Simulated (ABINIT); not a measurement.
# NbAs (I4_1md) in ABINIT: convergence with smearing width

Aim: find how far smearing width must go before the results for NbAs settle, at PBEsol. This setting moves, with any that are tied to it; all else stays.

Program: ABINIT 10.8.3 (patched build). These are calculated values, not measurements. Logs are shortened: lines on timing, memory, paths and dates and some standing lists are left out, and cuts for length are marked. The log counts tension as positive stress, the text compression.

**1. The structure**

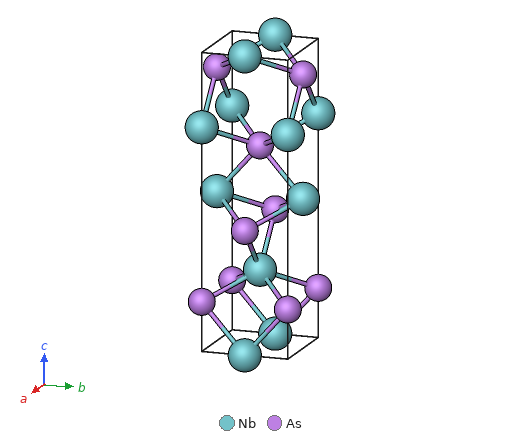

The structure, seen slightly off an axis (niobium teal, arsenic purple).

**2. With smearing width 0.272 eV**

Contents of run.abi:

```
# Pseudopotentials
pp_dirpath "./"
pseudos "Nb.GGA_PBE-JTH.xml, As.GGA_PBE-JTH.xml"

# Structure
acell 3*1.0 Angstrom
rprim
    -1.7258500000     1.7258500000     5.8400000000
     1.7258500000    -1.7258500000     5.8400000000
     1.7258500000     1.7258500000    -5.8400000000
ntypat 2
znucl 41 33
natom 4
typat 1 1 2 2
xred
     0.5000000000     0.0000000000     0.5000000000
     0.7500000000     0.7500000000     0.0000000000
     0.9160000000     0.4160000000     0.5000000000
     0.1660000000     0.1660000000     0.0000000000

# Plane-wave basis
ecut 16.0
pawecutdg 32.0
pawxcdev 0

# k points
kptopt 1
ngkpt 8 8 8
nshiftk 1
shiftk 0.0 0.0 0.0

# Exchange and correlation
ixc -116133

# Bands and occupations
nband 34
occopt 4
tsmear 0.00999582

# SCF cycle
nstep 100
tolvrs 1.0e-9

# Output
iomode 3
prtwf 0
prtden 0
prteig 0
prtebands 0
enunit 2
```

Potentials or basis: JTH PAW PBE v2.0.

Command:

```bash
abinit run.abi > log 2>&1
```

run.abo:

```text
.Version 10.8.3 of ABINIT
 Symmetries : space group I4_1 m d (#109); Bravais tI (body-center tetrag.)
================================================================================
 Values of the parameters that define the memory need of the present run
     intxc =       0    ionmov =       0      iscf =      17    lmnmax =      18
     lnmax =       6     mgfft =      45  mpssoang =       3    mqgrid =    3001
     natom =       4  nloc_mem =       2    nspden =       1   nspinor =       1
    nsppol =       1      nsym =       8    n1xccc =       1    ntypat =       2
    occopt =       4   xclevel =       2
       mpw =        1472          nfft =       91125          nkpt =          59
 PAW method is used; the additional fine FFT grid is defined by:
   mgfftf=        64    nfftf =    262144
================================================================================
================================================================================

--------------------------------------------------------------------------------
------------- Echo of variables that govern the present computation ------------
--------------------------------------------------------------------------------
 -outvars: echo values of preprocessed input variables --------
            acell      1.8897261259E+00  1.8897261259E+00  1.8897261259E+00 Bohr
              amu      9.29063800E+01  7.49215900E+01
             ecut      1.60000000E+01 Hartree
           enunit           2
                       outvar_i_n : Printing only first  50 k-points.
              ixc     -116133
                       outvar_i_n : Printing only first  50 k-points.
         kptrlatt        8    0    0      0    8    0      0    0    8
          kptrlen      5.21821414E+01
            natom           4
            nband          34
            ngfft          45      45      45
          ngfftdg          64      64      64
             nkpt          59
            nstep         100
             nsym           8
           ntypat           2
                       prtocc : prtvol=0, do not print more k-points.
           occopt           4
        pawecutdg      3.20000000E+01 Hartree
         pawxcdev           0
           prtden           0
        prtebands           0
           prteig           0
            prtwf           0
            rprim     -1.7258500000E+00  1.7258500000E+00  5.8400000000E+00
                       1.7258500000E+00 -1.7258500000E+00  5.8400000000E+00
                       1.7258500000E+00  1.7258500000E+00 -5.8400000000E+00
          spgroup         109
           tolvrs      1.00000000E-09
           tsmear      9.99582000E-03 Hartree
            typat      1  1  2  2
           useylm           1
                       outvars : Printing only first  50 k-points.
           xangst      2.1697024298E-17  1.7258500000E+00  3.2418512319E-16
                      -1.0118186777E-16  1.6319076881E-17  8.7600000000E+00
                      -9.5803920352E-17  1.7258500000E+00  4.8588800000E+00
                      -2.4336893767E-17  5.5539293833E-18  1.9388800000E+00
            xcart      4.1001433671E-17  3.2613838344E+00  6.1262109692E-16
                      -1.9120601899E-16  3.0838585933E-17  1.6554000863E+01
                      -1.8104317125E-16  3.2613838344E+00  9.1819524787E+00
                      -4.5990063974E-17  1.0495405457E-17  3.6639521910E+00
             xred      5.0000000000E-01  2.3619434322E-17  5.0000000000E-01
                       7.5000000000E-01  7.5000000000E-01 -2.4585795663E-17
                       9.1600000000E-01  4.1600000000E-01  5.0000000000E-01
                       1.6600000000E-01  1.6600000000E-01 -5.4416561066E-18
            znucl       41.00000   33.00000

================================================================================

 chkinp: Checking input parameters for consistency.

[... 136 lines left out ...]
    3     -0.00000000000000     1.72585000000000     4.85888000000000
    4     -0.00000000000000     0.00000000000000     1.93888000000000

 cartesian forces (hartree/bohr) at end:
    1      0.00000000000000    -0.00000000000000    -0.00569278095624
    2     -0.00000000000000    -0.00000000000000    -0.00569278095624
    3     -0.00000000000000     0.00000000000000     0.00569278095624
    4      0.00000000000000    -0.00000000000000     0.00569278095624
 frms,max,avg= 3.2867286E-03 5.6927810E-03   0.000E+00  0.000E+00  3.339E-05 h/b

 cartesian forces (eV/Angstrom) at end:
    1      0.00000000000000    -0.00000000000000    -0.29273456665816
    2     -0.00000000000000    -0.00000000000000    -0.29273456665816
    3     -0.00000000000000     0.00000000000000     0.29273456665816
    4      0.00000000000000    -0.00000000000000     0.29273456665816
 frms,max,avg= 1.6901038E-01 2.9273457E-01   0.000E+00  0.000E+00  1.717E-03 e/A
 length scales=  1.889726125908  1.889726125908  1.889726125908 bohr
              =  1.000000000000  1.000000000000  1.000000000000 angstroms
 Fermi (or HOMO) energy (hartree) =   0.42273   Average Vxc (hartree)=  -0.43420
 Eigenvalues (hartree) for nkpt=  59  k points:
 kpt#   1, nband= 34, wtk=  0.00195, kpt=  0.0000  0.0000  0.0000 (reduced coord)
  -1.60005   -1.59900   -0.87876   -0.87876   -0.87828   -0.87806   -0.87793   -0.87787
  -0.87783   -0.87783   -0.87777   -0.87773   -0.72696   -0.72280   -0.72280   -0.71702
  -0.71702   -0.71529   -0.06377    0.02034    0.19379    0.31887    0.33975    0.33975
   0.34749    0.36074    0.37171    0.37171    0.44930    0.47043    0.51117    0.53339
   0.53339    0.55875
      occupation numbers for kpt#   1
   2.00000    2.00000    2.00000    2.00000    2.00000    2.00000    2.00000    2.00000
   2.00000    2.00000    2.00000    2.00000    2.00000    2.00000    2.00000    2.00000
   2.00000    2.00000    2.00000    2.00000    2.00000    2.00000    2.00000    2.00000
   2.00000    2.00000    2.00000    2.00000    0.00067    0.00000    0.00000    0.00000
   0.00000    0.00000
 prteigrs : prtvol=0 or 1, do not print more k-points.

 Fermi (or HOMO) energy (eV) =  11.50309   Average Vxc (eV)= -11.81521
 Eigenvalues (   eV  ) for nkpt=  59  k points:
 kpt#   1, nband= 34, wtk=  0.00195, kpt=  0.0000  0.0000  0.0000 (reduced coord)
 -43.53970  -43.51112  -23.91234  -23.91234  -23.89931  -23.89322  -23.88957  -23.88810
 -23.88685  -23.88685  -23.88531  -23.88418  -19.78171  -19.66835  -19.66835  -19.51111
 -19.51111  -19.46414   -1.73533    0.55349    5.27336    8.67700    9.24516    9.24516
   9.45564    9.81616   10.11464   10.11464   12.22620   12.80117   13.90953   14.51435
  14.51435   15.20441
 prteigrs : prtvol=0 or 1, do not print more k-points.

--- !EnergyTerms
iteration_state     : {dtset: 1, }
comment             : Components of total free energy in Hartree
kinetic             :  3.42252015188069E+01
hartree             :  7.78390095059341E+01
xc                  : -1.74607701404019E+01
Ewald energy        : -2.27855055105061E+02
psp_core            :  9.32522986628578E+00
local_psp           : -2.44272217313418E+02
PAW spherical_terms :  2.53478871697407E+01
internal            : -3.42850714498113E+02
'-kT*entropy'       :  2.90573449951551E-05
total_energy        : -3.42850685440768E+02
total_energy_eV     : -9.32944242622808E+03
...

--- !EnergyTermsDC
iteration_state     : {dtset: 1, }
comment             : '"Double-counting" decomposition of free energy'
band_energy         : -2.75845093340370E+01
Ewald energy        : -2.27855055105061E+02
psp_core            :  9.32522986628578E+00
xc_dc               : -7.41511351663156E+01
PAW spherical_terms : -2.25852413602315E+01
internal            : -3.42850711099359E+02
'-kT*entropy'       :  2.90573449951551E-05
total_energy_dc     : -3.42850682042014E+02
total_energy_dc_eV  : -9.32944233374327E+03
...

--- !EnergyTermsWithPAWCore
iteration_state     : {dtset: 1, }
comment             : 'Components of total free energy, including PAW core contributions'
Total energy        : -1.21547044186350E+04
Total energy DC     : -1.21547044152363E+04
Total energy (eV)   : -3.30746356641210E+05
Total energy DC (eV): -3.30746356548725E+05
...

 Cartesian components of stress tensor (hartree/bohr^3)
  sigma(1 1)=  9.93043107E-05  sigma(3 2)=  0.00000000E+00
  sigma(2 2)=  9.93043107E-05  sigma(3 1)=  0.00000000E+00
  sigma(3 3)=  5.98954321E-05  sigma(2 1)=  0.00000000E+00

-Cartesian components of stress tensor (GPa)         [Pressure= -2.5352E+00 GPa]
- sigma(1 1)=  2.92163369E+00  sigma(3 2)=  0.00000000E+00
- sigma(2 2)=  2.92163369E+00  sigma(3 1)=  0.00000000E+00
- sigma(3 3)=  1.76218445E+00  sigma(2 1)=  0.00000000E+00

== END DATASET(S) ==============================================================
================================================================================

 -outvars: echo values of variables after computation  --------
            acell      1.8897261259E+00  1.8897261259E+00  1.8897261259E+00 Bohr
           etotal     -3.4285068204E+02
            fcart      1.2183071413E-19 -1.1792118929E-18 -5.6927809562E-03
                      -5.4909680034E-19 -1.1541593134E-19 -5.6927809562E-03
                      -4.5729447137E-19  1.7111098736E-18  5.6927809562E-03
                       8.8456055757E-19 -4.1648204941E-19  5.6927809562E-03
            rprim     -1.7258500000E+00  1.7258500000E+00  5.8400000000E+00
                       1.7258500000E+00 -1.7258500000E+00  5.8400000000E+00
                       1.7258500000E+00  1.7258500000E+00 -5.8400000000E+00
           strten      9.9304310683E-05  9.9304310683E-05  5.9895432121E-05
                       0.0000000000E+00  0.0000000000E+00  0.0000000000E+00
           xangst      2.1697024298E-17  1.7258500000E+00  3.2418512319E-16
                      -1.0118186777E-16  1.6319076881E-17  8.7600000000E+00
                      -9.5803920352E-17  1.7258500000E+00  4.8588800000E+00
                      -2.4336893767E-17  5.5539293833E-18  1.9388800000E+00
             xred      5.0000000000E-01  2.3619434322E-17  5.0000000000E-01
                       7.5000000000E-01  7.5000000000E-01 -2.4585795663E-17
                       9.1600000000E-01  4.1600000000E-01  5.0000000000E-01
                       1.6600000000E-01  1.6600000000E-01 -5.4416561066E-18
 Calculation completed.
```

It took 3.4 min on 1 thread of Arm Neoverse V2, shared host; peak memory 0.26 GiB.

What came out:

```yaml
Free_energy: -9329.4423 eV
Pressure: -2.5 GPa
Largest_force: 0.293 eV/Å
Band_gap_on_the_k_mesh: none (metal or under the smearing width)
Valence_electrons_inside_the_program's_atomic_spheres: Nb 10.13; As 12.79
```

**3. With smearing width 0.2 eV**

run.abi: that of step 2 with these lines changed.

```diff
@@ -37,3 +37,3 @@
 occopt 4
-tsmear 0.00999582
+tsmear 0.00734986
```

Potentials or basis: JTH PAW PBE v2.0.

Command:

```bash
abinit run.abi > log 2>&1
```

Run time: 3.2 min. Hardware: 1 thread of Arm Neoverse V2, shared host; peak memory 0.25 GiB.

Results (log left out):

* Free energy: -9329.4416 eV
* Pressure: -2.5 GPa
* Largest force: 0.291 eV/Å
* Band gap on the k mesh: none (metal or under the smearing width)
* Valence electrons inside the program's atomic spheres: Nb 10.13; As 12.79

**4. With smearing width 0.136 eV**

run.abi: that of step 3 with these lines changed.

```diff
@@ -37,3 +37,3 @@
 occopt 4
-tsmear 0.00734986
+tsmear 0.00499791
```

Command:

```bash
abinit run.abi > log 2>&1
```

It took 3.2 min on 1 thread of Arm Neoverse V2, shared host; peak memory 0.25 GiB.

It converged, with:

```
Free energy                                           : -9329.4406 eV
Pressure                                              : -2.5 GPa
Largest force                                         : 0.290 eV/Å
Band gap on the k mesh                                : none (metal or under the smearing width)
Valence electrons inside the program's atomic spheres : Nb 10.13; As 12.79
```

**5. With smearing width 0.1 eV**

run.abi: that of step 4 with these lines changed.

```diff
@@ -37,3 +37,3 @@
 occopt 4
-tsmear 0.00499791
+tsmear 0.00367493
```

Command:

```bash
abinit run.abi > log 2>&1
```

Wall time 3.2 min (1 thread of Arm Neoverse V2, shared host); peak memory 0.25 GiB.

It converged, with:

```
Free energy                                           : -9329.4402 eV
Pressure                                              : -2.5 GPa
Largest force                                         : 0.290 eV/Å
Band gap on the k mesh                                : none (metal or under the smearing width)
Valence electrons inside the program's atomic spheres : Nb 10.13; As 12.79
```

**6. With smearing width 0.05 eV**

run.abi: that of step 5 with these lines changed.

```diff
@@ -37,3 +37,3 @@
 occopt 4
-tsmear 0.00367493
+tsmear 0.00183747
```

Potentials or basis: JTH PAW PBE v2.0.

Command:

```bash
abinit run.abi > log 2>&1
```

Run time: 3.4 min. Hardware: 1 thread of Arm Neoverse V2, shared host; peak memory 0.25 GiB.

It converged, with:

```
Free energy                                           : -9329.4399 eV
Pressure                                              : -2.5 GPa
Largest force                                         : 0.290 eV/Å
Band gap on the k mesh                                : none (metal or under the smearing width)
Valence electrons inside the program's atomic spheres : Nb 10.13; As 12.79
```

**7. With smearing width 0.025 eV**

run.abi: that of step 6 with these lines changed.

```diff
@@ -37,3 +37,3 @@
 occopt 4
-tsmear 0.00183747
+tsmear 0.00091873
```

Command:

```bash
abinit run.abi > log 2>&1
```

Wall time 3.4 min (1 thread of Arm Neoverse V2, shared host); peak memory 0.25 GiB.

It converged, with:

* Free energy: -9329.4398 eV
* Pressure: -2.5 GPa
* Largest force: 0.287 eV/Å
* Band gap on the k mesh: none (metal or under the smearing width)
* Valence electrons inside the program's atomic spheres: Nb 10.13; As 12.79

**8. With smearing width 0.01 eV**

run.abi: that of step 7 with these lines changed.

```diff
@@ -37,3 +37,3 @@
 occopt 4
-tsmear 0.00091873
+tsmear 0.00036749
```

Command:

```bash
abinit run.abi > log 2>&1
```

Run time: 3.5 min. Hardware: 1 thread of Arm Neoverse V2, shared host; peak memory 0.25 GiB.

Results (log left out):

```yaml
Free_energy: -9329.4399 eV
Pressure: -2.5 GPa
Largest_force: 0.286 eV/Å
Band_gap_on_the_k_mesh: none (metal or under the smearing width)
Valence_electrons_inside_the_program's_atomic_spheres: Nb 10.13; As 12.79
```

**9. Result**

| smearing width | energy less the tightest run (meV/atom) | largest force (eV/Å) | SCF cycles | CPU time (s) | peak memory (GiB) |
| --- | --- | --- | --- | --- | --- |
| 0.272 eV | -0.61 | 0.293 | 12 | 210 | 0.26 |
| 0.2 eV | -0.42 | 0.291 | 11 | 190 | 0.25 |
| 0.136 eV | -0.18 | 0.290 | 11 | 190 | 0.25 |
| 0.1 eV | -0.08 | 0.290 | 11 | 190 | 0.25 |
| 0.05 eV | 0.00 | 0.290 | 12 | 210 | 0.25 |
| 0.025 eV | 0.01 | 0.287 | 12 | 210 | 0.25 |
| 0.01 eV | 0.00 | 0.286 | 12 | 210 | 0.25 |

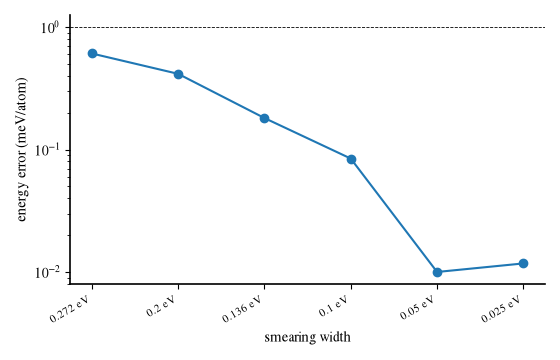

Size of the energy error against the tightest run, which is left out; errors under 0.01 meV/atom are drawn at 0.01, and the dashed line marks 1 meV/atom.

Against the tightest run, the energy stays within 1 meV/atom from 0.272 eV on; the largest force stays within 0.005 eV/Å from 0.136 eV on. Narrower smearing needs a denser k mesh, so at a fixed mesh the narrowest width isn't the most accurate. The tightest run that finished is the yardstick and may itself not be fully converged.

Caveats: the PAW data sets were made with another functional, which shifts forces and pressure a little.
